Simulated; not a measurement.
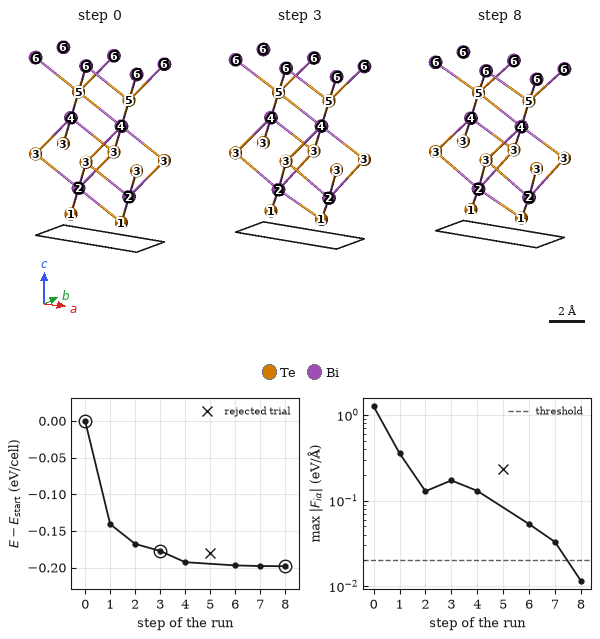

Frames of a relaxation of a slab of composition BiTe (cut from the Fm-3m phase), marked on the history of the run. The picture is a ball-and-stick view of the 2 × 1 repeat of the cell, outlined in the plane, without the vacuum, seen slightly off an axis.

Case: (1 1 1) slab, atoms relaxed. The slab is the (1 1 1) face of BiTe.

Theory: DFT r2SCAN, scalar-relativistic, plane waves, PAW. Settings: plane-wave cutoff 500 eV; k-point mesh 9 × 9 × 1; occupations gaussian; smearing width 0.1 eV; no spin polarisation; dipole correction; atoms relaxed in a fixed cell; force threshold 0.02 eV/Å; at most 60 steps.

**Describe the path.**

The atom that moves furthest relative to the layer's centre is Bi6 (0.28 Å along the normal (−c)). Largest moves by element: Bi 0.28 Å, Te 0.26 Å. The cell doesn't change. Among the contacts that change: Te1–Bi2 3.233 → 3.066 Å, Te5–Bi6 3.233 → 3.103 Å, Bi2–Te3 3.233 → 3.339 Å, Te3–Bi4 3.233 → 3.146 Å. Bond angles that change, for instance: Te1–Bi2–Te3 180.0° → 172.8°, Te1–Bi2–Te1 90.0° → 96.4°, Bi2–Te1–Bi2 90.0° → 96.4°. After 7 accepted moves (8 points after the start) the energy has fallen by 0.198 eV per cell of the calculation. The largest force component goes from 1.3 to 0.012 eV/Å. The line search rejected the trial step at point 5 of the run, counted from 0. The run took 11 min on 1 thread of Intel(R) Xeon(R) Processor @ 2.70GHz (shared host), peak memory 1.7 GiB. From step 0 to 3: Te1 moves most (0.18 Å), energy −0.177 eV per cell of the calculation. From step 3 to 8: Bi6 moves most (0.15 Å), energy −20.8 meV per cell of the calculation.

```csv
step,"E − E(0), meV/atom","largest force component, eV/Å",note
0,0.00,1.2600,
1,-23.45,0.3573,
2,-27.93,0.1289,
3,-29.54,0.1724,
4,-32.09,0.1301,
5,-30.05,0.2358,rejected
6,-32.82,0.0532,
7,-32.96,0.0329,
8,-33.01,0.0116,
```

Limits of the set-up: the cell has an odd number of electrons but was run without spin polarisation.
